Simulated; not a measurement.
System: substitution (removed P, added Sb) in AlP.

The given structure:
```yaml
crystal:
  lattice:
    - [3.88760, 0.00000, 0.00000]
    - [-1.94380, 3.36680, 0.00000]
    - [0.00000, 0.00000, 6.38080]
  atoms:
    - { symbol: Al, position: [0.33333, 0.66667, 0.00000] }
    - { symbol: Al, position: [0.66667, 0.33333, 0.50000] }
    - { symbol: P, position: [0.33333, 0.66667, 0.37500] }
    - { symbol: P, position: [0.66667, 0.33333, 0.87500] }
```

Method: charge states of a point defect in a periodic supercell, each relaxed, energies over the elements' standard states with the Fermi level at the host's valence band top, point-charge and potential alignment terms added, no band filling term, levels over that top; plane waves with PAW datasets; energies extrapolated to zero smearing. Level: PBE, allowed.

- host atoms in supercell: 48
- wave cutoff: 420 eV
- k mesh: 2×2×2
- occupations: Gaussian
- smearing width: 0.01 eV
- k shift: (0.5, 0.5, 0.5) (mesh steps)
- start displacement: 0 Å
- defect kind: substitution
- removed element: P
- added element: Sb
- defect place: (0.3333, 0.6667, 0.375) (fraction of the host cell vector)
- host gap: 1.962 eV
- static dielectric xx yy zz: (10.22, 10.22, 10.99)

What does the calculation give for the formation energy of each charge state against the Fermi level?

Of the charges run, 0 is the lowest at every Fermi level in the gap, so no transition level between them lies inside it. Of the charges run, the lowest is 0 at the valence band top, 0 at mid-gap and 0 at the conduction band bottom, 1.96 eV higher. With the Fermi level at mid-gap the formation energy is 1.5 eV against the elements' standard states.

```tsv
charge	formation energy with the Fermi level at the valence band top (eV)
+1	1.62
0	1.46
-1	3.70
```

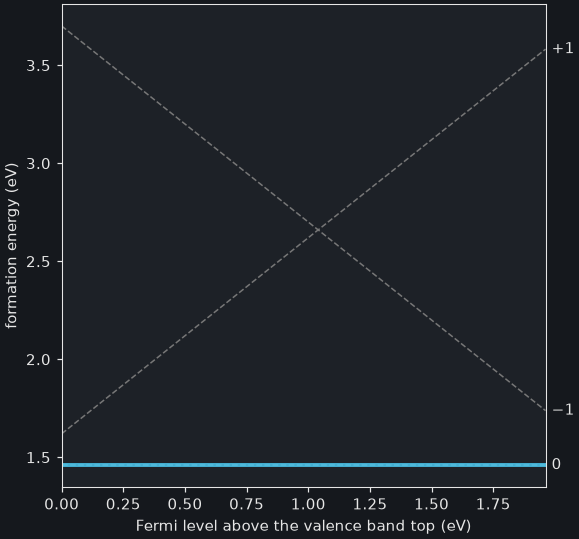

The thick line follows the lowest charge state; the axis spans the host's computed gap.

Limits of the calculation: bands overlap; charged cell in a neutralising background; coarse k mesh; fractional moment from partly filled bands; narrow smearing for a metal; small supercell; starting moments lost; symmetry that the supercell leaves at the site kept.

Wall time of the runs with 48 atoms in the input: PBE single point, 4.6 s; PBE relaxation (3 runs), 25 to 52 s each. They ran on 4 threads of Intel Xeon 6975P-C (Granite Rapids). Launch command: `dft run input.yaml --threads 4 --pin off --max-ram 6144MiB --backend cpu --events-out ev --progress --plain --runs-dir out`. The times give a sense of scale, and aren't a controlled comparison. The machines were shared, and the program was a development build.
